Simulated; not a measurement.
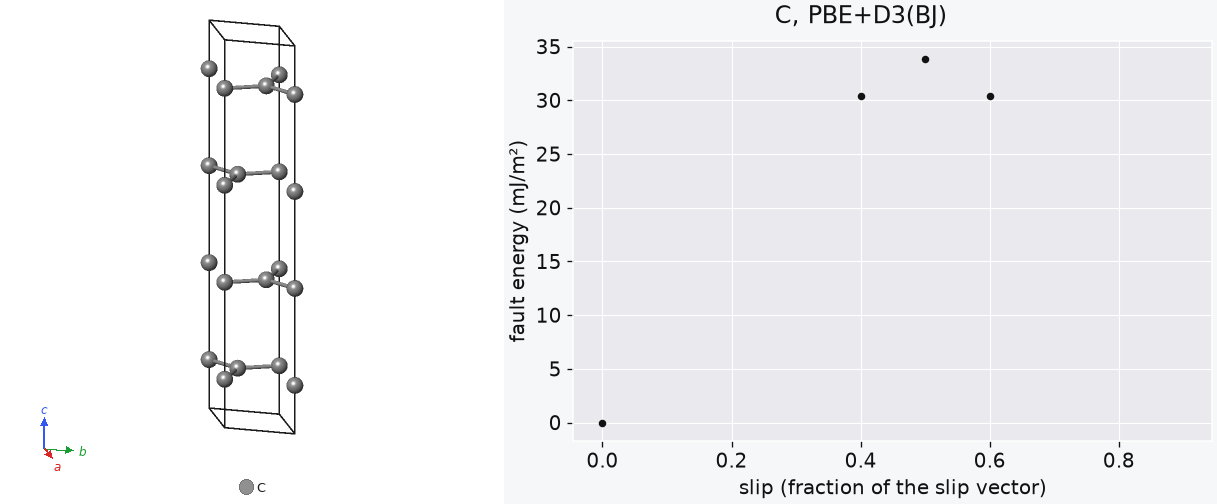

The figure shows the fault energy against slip for C, space group P6_3/mmc (No. 194). The cell is drawn beside the plot.

The given structure:
```
CELL_PARAMETERS angstrom
-1.23249 -2.13474 0.00000
1.23249 -2.13474 0.00000
0.00000 0.00000 13.47687
ATOMIC_POSITIONS crystal
C 0.00000 0.00000 0.87495
C 0.00000 0.00000 0.37495
C 0.00000 0.00000 0.12495
C 0.00000 0.00000 0.62495
C 0.66667 0.66667 0.87495
C 0.66667 0.66667 0.37495
C 0.33333 0.33333 0.12495
C 0.33333 0.33333 0.62495
```

Computed with an electronic-structure code: rigid slide of a crystal across a plane by tilting cell vector c, one fault a cell, unrelaxed, by plane-wave density functional theory with PAW datasets, free energies less that of the undisturbed cell; scalar-relativistic. Level: PBE with D3(BJ), no spin polarisation.

| setting | value |
| --- | --- |
| wave cutoff | 420 eV |
| k mesh | 22×22×4 |
| occupations | Gaussian |
| smearing width | 0.15 eV |
| k shift | (0, 0, 0) (mesh steps) |
| start | relaxed |
| height of the cut | 0 (fraction of cell vector c) |
| slip vector | (1, 0) (multiples of cell vectors a and b) |

The points at slip 0.6, 0.7, 0.8 and 0.9 follow from computed ones by symmetry.

The points at slip 0.1, 0.2, 0.3, 0.7, 0.8 and 0.9 are left out of the plot. What values does the calculation give there?

| slip (fraction of the slip vector) | fault energy (mJ/m²) |
| --- | --- |
| 0.1 | 3.1 |
| 0.2 | 11.6 |
| 0.3 | 21.9 |
| 0.7 | 21.9 |
| 0.8 | 11.6 |
| 0.9 | 3.1 |

Run times: 6 of the runs behind this (PBE+D3(BJ) single point; inputs of 8 atoms) needed 8.9 to 56 s of wall time each (median 41 s), on 2 threads of Arm Neoverse V1. Launch command: `dft run input.yaml --threads 2 --pin off --max-ram 5120MiB --backend cpu --events-out ev --progress --plain --runs-dir out`. The hosts were shared with other jobs. The program was a development build.
